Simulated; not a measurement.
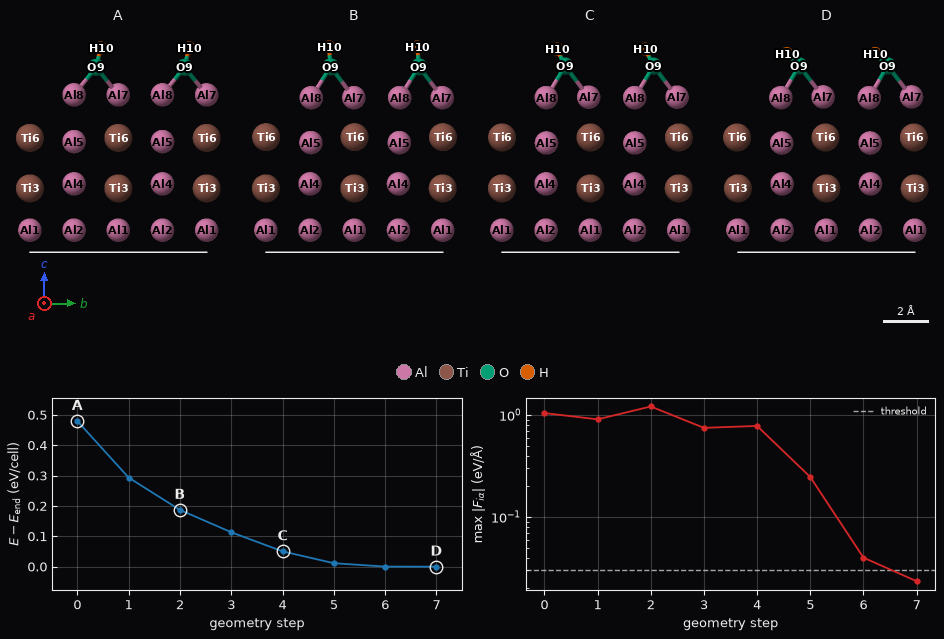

Frames of a constrained relaxation of a slab of composition Ti$_{2}$Al$_{6}$HO (cut from the Cmmm phase), marked on the history of the run. Style: ball-and-stick. Shown: the 2 × 2 repeat of the cell, outlined in the plane, without the vacuum, along the a axis.

Case: OH put at a bridge Al-Al site. The slab is the (0 1 0) face of TiAl2 with OH on it. 4 atoms are held fixed.

These are results of an electronic-structure code, DFT PBE, scalar-relativistic, plane waves, PAW, not measurements. (plane-wave cutoff 420 eV; k-point mesh 7 × 7 × 1; occupations gaussian; smearing width 0.1 eV; no spin polarisation; dipole correction; atoms relaxed in a fixed cell; force threshold 0.03 eV/Å; at most 70 steps)

Q: What happens along the run?

A: The atom that moves furthest is H10 (1.09 Å at 77° to the normal (−c side)). Largest moves by element: H 1.09 Å, O 0.28 Å, Al 0.17 Å, Ti 0.04 Å. The cell doesn't change. Some distances before and after: Ti6–Al8 2.799 → 2.684 Å, Al8–O9 1.873 → 1.963 Å, Ti6–Al8 (another image) 2.799 → 2.713 Å, Al7–O9 1.876 → 1.958 Å. Bond angles that change, for instance: Al8–O9–H10 154.6° → 118.8°, Al7–O9–H10 107.7° → 118.9°, Al7–O9–Al8 97.0° → 86.2°. After 7 geometry steps the energy has fallen by 0.480 eV per cell of the calculation. The largest force component left free by the constraints goes from 1 to 0.023 eV/Å. From step 0 to 2: H10 moves most (0.39 Å), energy −0.293 eV per cell of the calculation. From step 2 to 4: H10 moves most (0.40 Å), energy −0.137 eV per cell of the calculation. From step 4 to 7: H10 moves most (0.35 Å), energy −50.5 meV per cell of the calculation.

```
step  E − E(0), meV/atom  largest force component, eV/Å
   0                0.00                         1.0443
   1              -18.63                         0.9062
   2              -29.29                         1.2112
   3              -36.64                         0.7479
   4              -42.94                         0.7805
   5              -46.85                         0.2465
   6              -47.97                         0.0400
   7              -47.99                         0.0235
```

Limits of the set-up: the cell has an odd number of electrons but was run without spin polarisation; the periodic images lie only 3.9 Å apart, so the values are limited by the cell's size.

Run time: the PBE relaxation behind this (10 atoms in its input) needed 92 s (wall time) on 2 threads of Intel Xeon 6975P-C (Granite Rapids), with a peak memory of 0.8 GiB. Launch command: `dft run input.yaml --threads 2 --pin off --max-ram 5120MiB --backend cpu --events-out ev --progress --plain --runs-dir out`. The host was shared with other jobs. The program was a development build.
